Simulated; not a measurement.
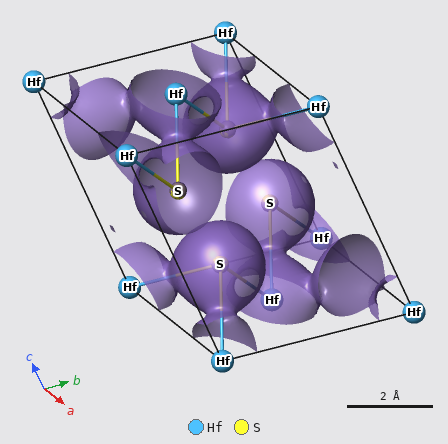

The picture shows: HfS₂. Isosurface of the valence pseudo-density at 0.4 e/Å³ (purple), seen at an oblique angle. Sticks mark near contacts.

Space group P-3m1; a structure from a database of computed crystals, not necessarily the ambient phase.

Theory: DFT LDA+D3(BJ), scalar-relativistic, plane waves, PAW.

In a PAW calculation such maps are meaningful between the atoms, not at the nuclei.

The calculation's input:

```
crystal:
  lattice:
    - [-3.5048124111, 0.0, 0.0]
    - [0.0, 6.0705131671, 0.0]
    - [1.7524062055, -3.0352565836, -5.4388764256]
  atoms:
    - { symbol: Hf, position: [0.0, 0.0, 0.0] }
    - { symbol: Hf, position: [0.5, 0.5, 0.0] }
    - { symbol: S, position: [0.1341306867, 0.8007973534, 0.2682613734] }
    - { symbol: S, position: [0.6341306867, 0.3007973534, 0.2682613734] }
    - { symbol: S, position: [0.8658693133, 0.1992026466, 0.7317386266] }
    - { symbol: S, position: [0.3658693133, 0.6992026466, 0.7317386266] }
basis:
  ecutwfc: 420
kpoints:
  mp_grid: { grid: [10, 10, 10] }
hamiltonian:
  xc: lda
  dispersion: d3bj
scf:
  occupations: { method: gaussian, width: 0.03 }
output:
  forces: true
  stress: true
  eigenvalues: true
  write_density: true
  write_potential: true
  elf: true
  volumetric_format: npy
```

Launched as:

```sh
dft run input.yaml --threads 2 --pin off --max-ram 4096MiB --backend cpu --events-out ev --progress --plain --runs-dir out
```

**What does this surface tell about the bonding?**

At this value the density is joined into sheets; it holds about 85 % of the electrons treated as valence (semicore included). It bridges the shortest Hf–S (2.49 Å) contacts, where the density stays above the isovalue. On the grid the lowest density along these lines, outside the cores, is 0.5 e/Å³ (Hf–S, 2.49 Å).

The LDA+D3(BJ) single point behind this (6 atoms in its input) took 14 s (wall time) on 2 threads of AMD EPYC 9R45 (Zen 5), with a peak memory of 1.1 GiB. The host was shared with other jobs. The program was a development build.
